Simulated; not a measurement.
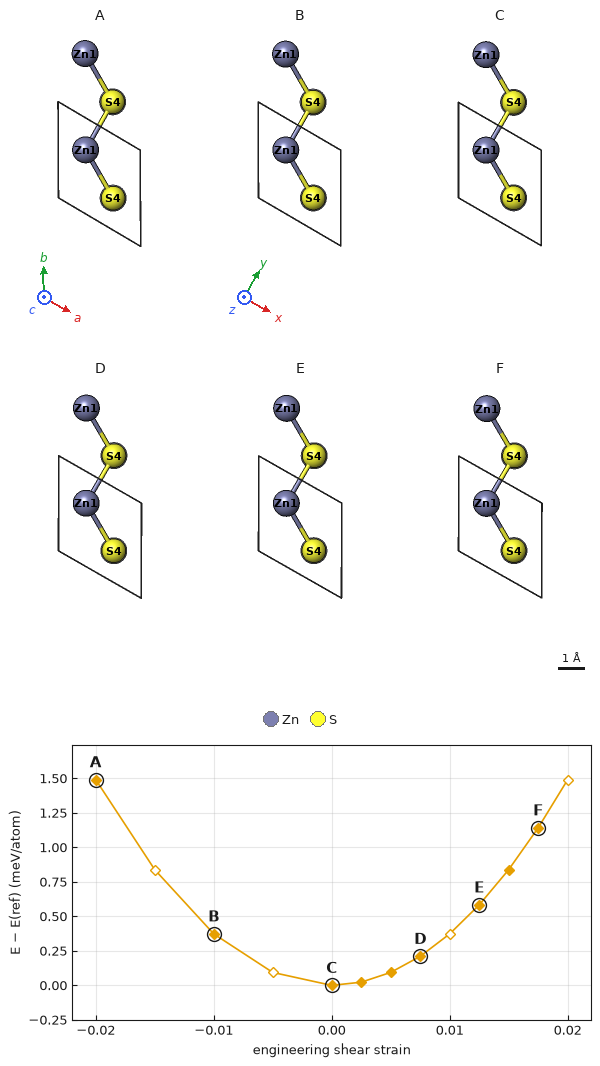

Energy scan for solid ZnS (P6_3mc), in which the cell is strained in shear in the xy plane, with the atoms kept at their fractional coordinates. x, y and z are the Cartesian axes of the input. The lettered frames are marked on the plot. Hollow markers are points alike by symmetry, not computed again. The picture is a ball-and-stick view of the cell of the calculation, repeated 1 × 2 × 1 with one cell outlined, seen along the c axis.

These are results of DFT PBE, scalar-relativistic, plane waves, PAW, not measurements. Settings: plane-wave cutoff 420 eV; k-point mesh 12 × 12 × 6; occupations gaussian; smearing width 0.05 eV; no spin polarisation. Energies (free energies at the smearing named) are counted from the cell as listed in its source, which wasn't relaxed.

Q: Describe the profile.

A: The lowest computed point lies at the strain 0.00 (0.00 meV/atom). The unrelaxed reference is under a pressure of 2.3 GPa. The distortion takes the space group from P6_3mc to P2_1. At the strain −0.02 the cell of the drawing goes b 3.811 → 3.844 Å, γ 120.0° → 120.9°.

Timing: 8 of the runs behind this (PBE single point; inputs of 4 atoms) needed 25 to 34 s of wall time each (median 26 s), on one thread of AMD EPYC (Zen 3) or Intel Xeon Platinum 8488C (Sapphire Rapids). The hosts were shared, so the times are rough. The program was a development build.
